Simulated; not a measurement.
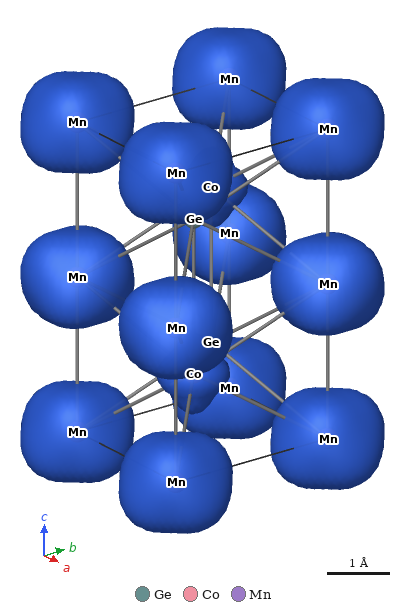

Figure. MnCoGe. Isosurfaces of the spin density (up minus down) at +0.15 (red) and −0.15 e/Å³ (blue), seen slightly off an axis. Sticks mark near contacts.

Space group P6₃/mmc (the run itself found P3m1); a cell that goes back to a database of computed crystals (as listed there, or changed since), not necessarily the ambient phase; computed pressure about −10 GPa in this cell; the SCF solution may not be the lowest one; the program warned that another magnetic order may lie lower and a starting moment wasn't kept; spin-polarised.

These are results of Kohn-Sham DFT of a periodic cell, PBEsol, built-in PAW, not measurements.

> Which atoms carry the moments, and with what signs?

The largest spin moments sit on Mn: −2.6 μB (×2) in one cell of 6 atoms, with smaller moments on other sites: Ge (up to +0.06 μB) and Co (up to −0.44 μB): parallel moments (a ferromagnetic arrangement) in this solution. The cell of the calculation (6 atoms) carries 6.1 μB of net spin moment. Only one sign reaches the isovalue.

Run time: the PBEsol single point behind this (6 atoms in its input) took 29 s on 2 threads of AMD EPYC 9R45 (Zen 5), with a peak memory of 0.69 GiB. The host was shared, so the time is rough. The program was a development build.
